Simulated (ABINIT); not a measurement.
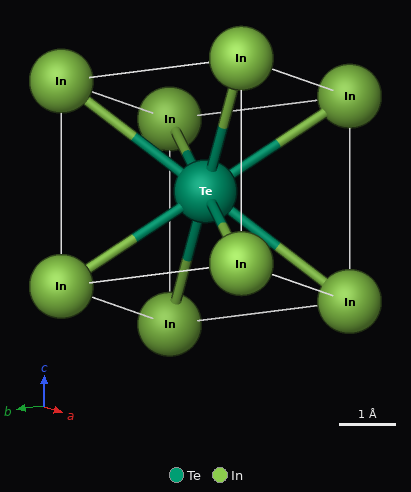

**Figure 1.** The structure (ball-and-stick view of the cell of the calculation, seen at an oblique angle).

## Elastic calculation of InTe (part 1 of 3)

InTe (Pm-3m, 2 atoms in the cell), computed with Kohn-Sham DFT of a periodic cell, LDA, JTH PAW LDA v2.0 sp, no spin polarisation (ABINIT 10.8.3).

The structure derives from a Materials Project entry.

### Input file
```
ndtset 2

pp_dirpath "./"
pseudos "Te.LDA_PW-JTH.xml, In.LDA_PW-JTH_sp.xml"

acell 3*1.0 Angstrom
rprim
     3.7925452500     0.0000000000     0.0000000000
     0.0000000000     3.7925452500     0.0000000000
     0.0000000000     0.0000000000     3.7925452500
ntypat 2
znucl 52 49
natom 2
typat 1 2
chkprim 0
chksymtnons 0
tolsym 1.0e-6
xred
            1/2            1/2            1/2
            0.0            0.0            0.0

ecut 408.170794 eV
pawecutdg 30.0
ecutsm 0.5

ngkpt 6 6 6
nshiftk 1
shiftk 0.5 0.5 0.5

ixc 7

nband 13
occopt 3
tsmear 0.00183747

nstep 80

prteig 0
prtebands 0
prtwf 0
prtden 0
prtpot 0

kptopt1 1
tolvrs1 1.0e-11
prtwf1 1
tolwfr1 1.0e-14
nbdbuf1 4
nline1 6

rfphon2 1
rfstrs2 3
rfatpol2 1 2
rfdir2 1 1 1
getwfk2 1
kptopt2 2
nqpt2 1
qpt2 0.0 0.0 0.0
tolvrs2 1.0e-8
```

### File mrgddb.in
```
merged_DDB
InTe
2
runo_DS1_DDB
runo_DS2_DDB
```

### File anaddb.abi
```
ddb_filepath "merged_DDB"
output_file "anaddb.abo"
outdata_prefix "ana"
asr 1
chneut 0
dipdip 0
dieflag 0
enunit 0
elaflag 3
instrflag 1
eivec 1
nph1l 1
qph1l 0.0 0.0 0.0 1.0
```

Launch command:
```bash
abinit run.abi > log 2>&1
mrgddb < mrgddb.in > mrgddb.log 2>&1
anaddb anaddb.abi > anaddb.log 2>&1
```

### Output
```
.Version 10.8.3 of ABINIT
 DATASET    1 : space group Pm -3 m (#221); Bravais cP (primitive cubic)
================================================================================
 Values of the parameters that define the memory need for DATASET  1.
     intxc =       0    ionmov =       0      iscf =      17    lmnmax =      13
     lnmax =       5     mgfft =      27  mpssoang =       3    mqgrid =    3001
     natom =       2  nloc_mem =       2    nspden =       1   nspinor =       1
    nsppol =       1      nsym =      48    n1xccc =       1    ntypat =       2
    occopt =       3   xclevel =       1
       mpw =        1032          nfft =       19683          nkpt =          10
 PAW method is used; the additional fine FFT grid is defined by:
   mgfftf=        36    nfftf =     46656
================================================================================
================================================================================

 DATASET    2 : space group Pm -3 m (#221); Bravais cP (primitive cubic)
================================================================================
 Values of the parameters that define the memory need for DATASET  2 (RF).
     intxc =       0      iscf =       7    lmnmax =      13     lnmax =       5
     mgfft =      27  mpssoang =       3    mqgrid =    3001     natom =       2
  nloc_mem =       2    nspden =       1   nspinor =       1    nsppol =       1
      nsym =      48    n1xccc =       1    ntypat =       2    occopt =       3
   xclevel =       1
      nfft =       19683          nkpt =         108
================================================================================
================================================================================

--------------------------------------------------------------------------------
------------- Echo of variables that govern the present computation ------------
--------------------------------------------------------------------------------
 -outvars: echo values of preprocessed input variables --------
            acell      1.8897261259E+00  1.8897261259E+00  1.8897261259E+00 Bohr
              amu      1.27600000E+02  1.14820000E+02
          chkprim           0
      chksymtnons           0
             ecut      1.50000000E+01 Hartree
           ecutsm      5.00000000E-01 Hartree
           getwfk1          0
           getwfk2          1
             iscf1         17
             iscf2          7
              ixc           7
           jdtset        1    2
                       outvar_i_n : Printing only first  50 k-points.
           kptopt1          1
           kptopt2          2
         kptrlatt        6    0    0      0    6    0      0    0    6
          kptrlen      4.30012311E+01
            natom           2
            nband1         13
            nband2         13
           nbdbuf1          4
           nbdbuf2          2
           ndtset           2
            ngfft          27      27      27
          ngfftdg          36      36      36
             nkpt1         10
             nkpt2        108
            nline1          6
            nline2          4
             nqpt1          0
             nqpt2          1
            nstep          80
             nsym          48
           ntypat           2
                       prtocc : prtvol=0, do not print more k-points.
           occopt           3
        optdriver1          0
        optdriver2          1
        pawecutdg      3.00000000E+01 Hartree
           prtden           0
        prtebands           0
           prteig           0
            prtwf1          1
            prtwf2          0
           rfphon1          0
           rfphon2          1
           rfstrs1          0
           rfstrs2          3
            rprim      3.7925452500E+00  0.0000000000E+00  0.0000000000E+00
                       0.0000000000E+00  3.7925452500E+00  0.0000000000E+00
                       0.0000000000E+00  0.0000000000E+00  3.7925452500E+00
           shiftk      5.00000000E-01  5.00000000E-01  5.00000000E-01
          spgroup         221
           tolsym      1.00000000E-06
           tolvrs1     1.00000000E-11
           tolvrs2     1.00000000E-08
           tolwfr1     1.00000000E-14
           tolwfr2     0.00000000E+00
           tsmear      1.83747000E-03 Hartree
            typat      1  2
           useylm           1
                       outvars : Printing only first  50 k-points.
           xangst      1.8962726250E+00  1.8962726250E+00  1.8962726250E+00
                       0.0000000000E+00  0.0000000000E+00  0.0000000000E+00
            xcart      3.5834359213E+00  3.5834359213E+00  3.5834359213E+00
                       0.0000000000E+00  0.0000000000E+00  0.0000000000E+00
             xred      5.0000000000E-01  5.0000000000E-01  5.0000000000E-01
                       0.0000000000E+00  0.0000000000E+00  0.0000000000E+00
            znucl       52.00000   49.00000

================================================================================

 chkinp: Checking input parameters for consistency, jdtset=   1.

 chkinp: Checking input parameters for consistency, jdtset=   2.

================================================================================
== DATASET  1 ==================================================================

--- !DatasetInfo
iteration_state: {dtset: 1, }
dimensions: {natom: 2, nkpt: 10, mband: 13, nsppol: 1, nspinor: 1, nspden: 1, mpw: 1032, }
cutoff_energies: {ecut:  15.0, pawecutdg:  30.0, }
electrons: {nelect:   9.00000000E+00, charge:   0.00000000E+00, occopt:   3.00000000E+00, tsmear:   1.83747000E-03, }
meta: {optdriver: 0, ionmov: 0, optcell: 0, iscf: 17, paral_kgb: 0, }
...

 Exchange-correlation functional for the present dataset will be:
  LDA: Perdew-Wang 92 LSD fit to Ceperley-Alder data - ixc=7
  J.P.Perdew and Y.Wang, PRB 45, 13244 (1992)

 Real(R)+Recip(G) space primitive vectors, cartesian coordinates (Bohr,Bohr^-1):
 R(1)=  7.1668718  0.0000000  0.0000000  G(1)=  0.1395309  0.0000000  0.0000000
 R(2)=  0.0000000  7.1668718  0.0000000  G(2)=  0.0000000  0.1395309  0.0000000
 R(3)=  0.0000000  0.0000000  7.1668718  G(3)=  0.0000000  0.0000000  0.1395309
 Unit cell volume ucvol=  3.6811958E+02 bohr^3
 Angles (23,13,12)=  9.00000000E+01  9.00000000E+01  9.00000000E+01 degrees

 Coarse grid specifications (used for wave-functions):

 getcut: wavevector=  0.0000  0.0000  0.0000  ngfft=  27  27  27
         ecut(hartree)=     15.000   => boxcut(ratio)=   2.08081

 Fine grid specifications (used for densities):

 getcut: wavevector=  0.0000  0.0000  0.0000  ngfft=  36  36  36
         ecut(hartree)=     30.000   => boxcut(ratio)=   2.03726

--- Pseudopotential description ------------------------------------------------
- pspini: atom type   1  psp file is ./Te.LDA_PW-JTH.xml
 Pseudopotential format is: paw10
 basis_size (lnmax)=  4 (lmn_size=  8), orbitals=   0   0   1   1
 Spheres core radius: rc_sph= 2.31107438
 Shapefunction is SIN type: shapef(r)=[sin(pi*r/rshp)/(pi*r/rshp)]**2
 Radius for shape functions =  2.10488624
 Compensation charge density is not taken into account in XC energy/potential

- pspini: atom type   2  psp file is ./In.LDA_PW-JTH_sp.xml
 Pseudopotential format is: paw10
 basis_size (lnmax)=  5 (lmn_size= 13), orbitals=   0   0   1   1   2
 Spheres core radius: rc_sph= 2.90115454
 Shapefunction is SIN type: shapef(r)=[sin(pi*r/rshp)/(pi*r/rshp)]**2
 Radius for shape functions =  2.20905649
 Compensation charge density is not taken into account in XC energy/potential

   1.22472594E+03                                ecore*ucvol(ha*bohr**3)
--------------------------------------------------------------------------------

================================================================================

--- !BeginCycle
iteration_state: {dtset: 1, }
solver: {iscf: 17, nstep: 80, nline: 6, wfoptalg: 10, }
tolerances: {tolwfr: 1.00E-14, tolvrs: 1.00E-11, }
...

     iter   Etot(hartree)      deltaE(h)  residm     nres2
 ETOT  1  -10.470508927744    -1.047E+01 1.166E-01 2.536E-01
 ETOT  2  -10.574041159587    -1.035E-01 6.434E-06 2.793E-02
 ETOT  3  -10.573421517883     6.196E-04 1.231E-05 4.149E-03
 ETOT  4  -10.573369612551     5.191E-05 1.124E-06 4.266E-04
 ETOT  5  -10.573365513661     4.099E-06 1.187E-08 8.450E-06
 ETOT  6  -10.573365436163     7.750E-08 1.417E-09 8.051E-07
 ETOT  7  -10.573365427647     8.516E-09 2.417E-10 7.846E-09
 ETOT  8  -10.573365427403     2.434E-10 7.426E-13 6.570E-10
 ETOT  9  -10.573365427403     7.105E-13 4.048E-14 1.272E-10
 ETOT 10  -10.573365427399     3.499E-12 3.457E-14 5.626E-12
 ETOT 11  -10.573365427398     5.951E-13 9.497E-15 5.450E-13

 At SCF step   11  max residual=  9.50E-15 < tolwfr=  1.00E-14 AND nres2   =  5.45E-13 < tolvrs=  1.00E-11 =>converged.

 Cartesian components of stress tensor (hartree/bohr^3)
  sigma(1 1)=  4.27018097E-05  sigma(3 2)=  0.00000000E+00
  sigma(2 2)=  4.27018097E-05  sigma(3 1)=  0.00000000E+00
  sigma(3 3)=  4.27018097E-05  sigma(2 1)=  0.00000000E+00

--- !ResultsGS
iteration_state: {dtset: 1, }
comment   : Summary of ground state results
lattice_vectors:
- [  7.1668718,   0.0000000,   0.0000000, ]
- [  0.0000000,   7.1668718,   0.0000000, ]
- [  0.0000000,   0.0000000,   7.1668718, ]
lattice_lengths: [   7.16687,    7.16687,    7.16687, ]
lattice_angles: [ 90.000,  90.000,  90.000, ] # degrees, (23, 13, 12)
lattice_volume:   3.6811958E+02
convergence: {deltae:  5.951E-13, res2:  5.450E-13, residm:  9.497E-15, diffor: null, }
etotal    :  -1.05733654E+01
entropy   :   0.00000000E+00
fermie    :  -1.54057361E-01
cartesian_stress_tensor: # hartree/bohr^3
- [  4.27018097E-05,   0.00000000E+00,   0.00000000E+00, ]
- [  0.00000000E+00,   4.27018097E-05,   0.00000000E+00, ]
- [  0.00000000E+00,   0.00000000E+00,   4.27018097E-05, ]
pressure_GPa:  -1.2563E+00
xred      :
- [  5.0000E-01,   5.0000E-01,   5.0000E-01, Te]
- [  0.0000E+00,   0.0000E+00,   0.0000E+00, In]
cartesian_forces: # hartree/bohr
- [ -0.00000000E+00,  -0.00000000E+00,  -0.00000000E+00, ]
- [ -0.00000000E+00,  -0.00000000E+00,  -0.00000000E+00, ]
force_length_stats: {min:   0.00000000E+00, max:   0.00000000E+00, mean:   0.00000000E+00, }
...

 Integrated electronic density in atomic spheres:
 ------------------------------------------------
 Atom  Sphere_radius  Integrated_density
    1        2.31107          3.13244743
    2        2.90115          1.91704476

================================================================================

 ----iterations are completed or convergence reached----

 Mean square residual over all n,k,spin=   53.538E-16; max=  94.966E-16
 reduced coordinates (array xred) for    2 atoms
       0.500000000000      0.500000000000      0.500000000000
       0.000000000000      0.000000000000      0.000000000000
 rms dE/dt=  0.0000E+00; max dE/dt=  0.0000E+00; dE/dt below (all hartree)
    1       0.000000000000      0.000000000000      0.000000000000
    2       0.000000000000      0.000000000000      0.000000000000

 cartesian coordinates (angstrom) at end:
    1      1.89627262500000     1.89627262500000     1.89627262500000
    2      0.00000000000000     0.00000000000000     0.00000000000000

 cartesian forces (hartree/bohr) at end:
    1     -0.00000000000000    -0.00000000000000    -0.00000000000000
    2     -0.00000000000000    -0.00000000000000    -0.00000000000000
 frms,max,avg= 0.0000000E+00 0.0000000E+00   0.000E+00  0.000E+00  0.000E+00 h/b

 cartesian forces (eV/Angstrom) at end:
    1     -0.00000000000000    -0.00000000000000    -0.00000000000000
    2     -0.00000000000000    -0.00000000000000    -0.00000000000000
 frms,max,avg= 0.0000000E+00 0.0000000E+00   0.000E+00  0.000E+00  0.000E+00 e/A
 length scales=  1.889726125908  1.889726125908  1.889726125908 bohr
              =  1.000000000000  1.000000000000  1.000000000000 angstroms
 Fermi (or HOMO) energy (hartree) =  -0.15406   Average Vxc (hartree)=  -0.37493
 Eigenvalues (hartree) for nkpt=  10  k points:
 kpt#   1, nband= 13, wtk=  0.03704, kpt=  0.0833  0.0833  0.0833 (reduced coord)
  -0.60369   -0.29595   -0.21164   -0.21164   -0.15392    0.02842    0.02842    0.07252
   0.11520    0.11520    0.26388    0.26388    0.32554
      occupation numbers for kpt#   1
   2.00000    2.00000    2.00000    2.00000    0.96380    0.00000    0.00000    0.00000
   0.00000    0.00000    0.00000    0.00000    0.00000
 prteigrs : prtvol=0 or 1, do not print more k-points.

--- !EnergyTerms
iteration_state     : {dtset: 1, }
comment             : Components of total free energy in Hartree
kinetic             :  3.19877577849490E+00
hartree             :  5.35288274162945E-01
xc                  : -7.93272066732922E+00
Ewald energy        : -1.09216464962333E+01
psp_core            :  3.32697853888445E+00
local_psp           : -2.82754594947365E-01
PAW spherical_terms :  1.50293094419690E+00
internal            : -1.05731482227707E+01
'-kT*entropy'       : -2.16117530582422E-04
total_energy        : -1.05733643403013E+01
total_energy_eV     : -2.87715900983420E+02
...
```

The LDA elastic-constant run behind this (2 atoms in its input) needed 75 s of wall time on one thread of Arm Neoverse V1. The host was shared with other jobs.
